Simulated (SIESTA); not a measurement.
## CrSiTe3: 5 runs along one coordinate

System: CrSiTe3 (R-3, 10 atoms in the cell).
Method: Kohn-Sham DFT of a periodic cell, LDA, PseudoDojo 0.4 standard, converted to PSML, spin-polarised (SIESTA 5.4.2).

The 5 runs differ only in the geometry, by an even scaling of the cell at fixed fractional positions. The structure derives from a Materials Project entry.

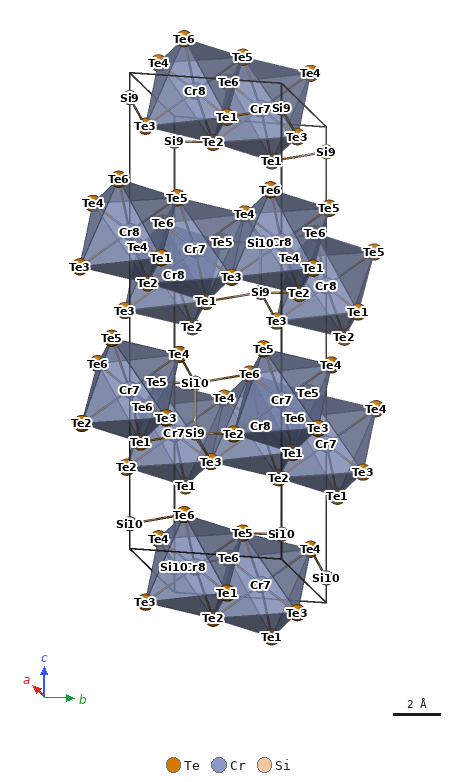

Figure 1. The structure of run 3 (polyhedral view of the cell 3 times as large as that of the calculation, set on its symmetry axes, seen at an oblique angle; polyhedra are completed across the faces of the cell; atoms are numbered from 1 in the order of the input). An atom can appear more than once, as a periodic image.

## Input of run 3
```
SystemName                      CrSiTe3
SystemLabel                     CrSiTe3
NumberOfSpecies                 3
NumberOfAtoms                   10
%block ChemicalSpeciesLabel
  1  52 Te
  2  24 Cr
  3  14 Si
%endblock ChemicalSpeciesLabel

LatticeConstant                 1.0 Ang
%block LatticeVectors
     3.3923395245     1.9585681377     7.2089672923
    -3.3923395245     1.9585681377     7.2089672923
     0.0000000000    -3.9171362753     7.2089672923
%endblock LatticeVectors
AtomicCoordinatesFormat         Fractional
%block AtomicCoordinatesAndAtomicSpecies
     0.4397477900     0.0776504400     0.7211835100  1  Te
     0.0776504400     0.7211835100     0.4397477900  1  Te
     0.7211835100     0.4397477900     0.0776504400  1  Te
     0.2788164900     0.5602522100     0.9223495600  1  Te
     0.9223495600     0.2788164900     0.5602522100  1  Te
     0.5602522100     0.9223495600     0.2788164900  1  Te
     0.6661873000     0.6661873000     0.6661873000  2  Cr
     0.3338127000     0.3338127000     0.3338127000  2  Cr
     0.0522024200     0.0522024200     0.0522024200  3  Si
     0.9477975800     0.9477975800     0.9477975800  3  Si
%endblock AtomicCoordinatesAndAtomicSpecies

%block kgrid.MonkhorstPack
    4   0   0  0.0
    0   4   0  0.0
    0   0   4  0.0
%endblock kgrid.MonkhorstPack
XC.Functional                   LDA
XC.Authors                      PW92
PAO.BasisSize                   DZP
PAO.EnergyShift                 0.003 Ry
Mesh.Cutoff                     800 Ry
Spin                            polarized
%block DM.InitSpin
    1   0.000
    2   0.000
    3   0.000
    4   0.000
    5   0.000
    6   0.000
    7   3.000
    8   3.000
    9   0.000
   10   0.000
%endblock DM.InitSpin
OccupationFunction              FD
ElectronicTemperature           0.05 eV
MaxSCFIterations                200
SCF.MustConverge                false
SCF.Mixer.Method                Pulay
SCF.Mixer.Weight                0.1
SCF.Mixer.History               10
SCF.DM.Tolerance                5.0e-05
SCF.H.Tolerance                 1.0e-03 eV
WriteForces                     true
Charge.Mulliken                 end
%block PAO.Basis
  Te 4
  n=5 0 2
    5.613 0.000
  n=5 1 2
    7.253 0.000
  n=4 2 2
    3.260 0.000
  n=5 2 1
    7.253
  Cr 5
  n=3 0 2
    2.896 0.000
  n=4 0 2
    8.582 0.000
  n=3 1 2
    3.280 0.000
  n=4 1 1
    8.582
  n=3 2 2
    6.330 0.000
%endblock PAO.Basis
```

Command:
```bash
siesta CrSiTe3.fdf > CrSiTe3.out 2>&1
```

Lattice vectors (Å) and fractional positions of run 3:
```
   3.392340    1.958568    7.208967
  -3.392340    1.958568    7.208967
   0.000000   -3.917136    7.208967
Te  0.439748  0.077650  0.721184
Te  0.077650  0.721184  0.439748
Te  0.721184  0.439748  0.077650
Te  0.278816  0.560252  0.922350
Te  0.922350  0.278816  0.560252
Te  0.560252  0.922350  0.278816
Cr  0.666187  0.666187  0.666187
Cr  0.333813  0.333813  0.333813
Si  0.052202  0.052202  0.052202
Si  0.947798  0.947798  0.947798
```

Run 4 differs from it as follows:
```diff
-     3.3923395245     1.9585681377     7.2089672923
-    -3.3923395245     1.9585681377     7.2089672923
-     0.0000000000    -3.9171362753     7.2089672923
+     3.4152614328     1.9718021076     7.2576780084
+    -3.4152614328     1.9718021076     7.2576780084
+     0.0000000000    -3.9436042152     7.2576780084
```

## Results, with one run withheld

```csv
run,volume per atom (Å³),"free energy per atom, from the lowest run given (meV)",pressure (GPa),gap on the mesh (eV)
1,27.565,0.00,0.68,0.52
2,28.152,0.04,−0.66,0.58
3,28.738,4.70,−1.85,0.58
4,29.325,?,?,?
5,29.911,25.86,−3.84,0.56
```

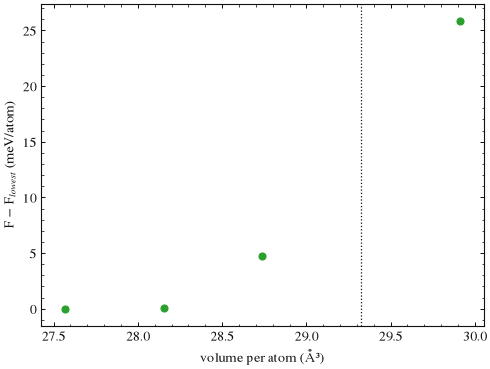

Figure 2. Free energy per atom of the runs given; the dotted line marks run 4.

What should run 4 give?

A quadratic polynomial in V^(−2/3) (the Birch–Murnaghan form), fitted to the 4 runs given, misses them by at most 0.02 meV per atom. With x = V^(−2/3) − 0.10700 Å⁻², it reads F = 2.9293 − 3802.1 x + 1.0308e+06 x² (meV per atom). At run 4 it gives 13.43 meV per atom, and the run itself gives 13.46. The slope of the fit gives a pressure −dF/dV of −2.91 GPa there, and the run prints −2.91 GPa. The fit has its minimum at 27.848 Å³ per atom, where V d²F/dV² gives 62.5 GPa. Cell shape and fractional positions are held, so this is the stiffness under even scaling; the relaxed bulk modulus wasn't computed and can be far lower in a crystal of layers, chains or molecules like this one. The gap on the mesh lies between 0.52 eV (run 1) and 0.58 eV (run 3); run 4 has 0.57 eV. These are gaps of this functional on this mesh, which can miss the band edges; they aren't the measured gap.

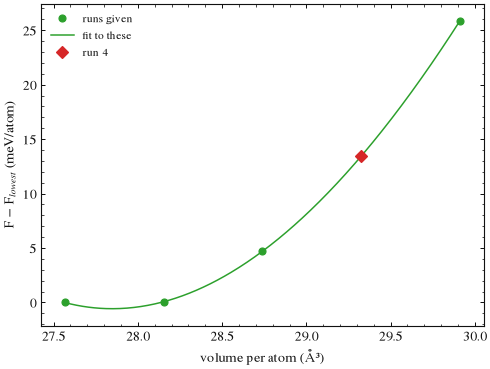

Figure 3. The fit and the withheld run.

## Some lines of the output (run 4)
```
[...]
outcell: Cell volume (Ang**3)        :    293.2488
stepf: Fermi-Dirac step function
siesta: Etot    =    -22050.552191
siesta: FreeEng =    -22050.626024
        iscf     Eharris(eV)        E_KS(eV)     FreeEng(eV)     dDmax    Ef(eV) dHmax(eV)
siesta: E_KS(eV) =           -22152.4174
siesta: E_KS - E_eggbox =    -22152.4174
siesta: Etot    =    -22152.417424
siesta: FreeEng =    -22152.417887
siesta:         Fermi =      -4.727682
siesta: Cell volume =        293.248789 Ang**3
    Orbital volume contribution        =          10.507932 eV
```

Notes: Points of doubt noted for this run: mulliken charges of long orbitals. With a small basis of atomic orbitals these values can differ much from converged plane-wave results.

Timing: 5 timed runs behind this (LDA single point; inputs of 10 atoms) took 9.8 to 11 min of wall time each (median 11 min), on one thread of Arm Neoverse V1. The hosts were shared, so the times are rough.
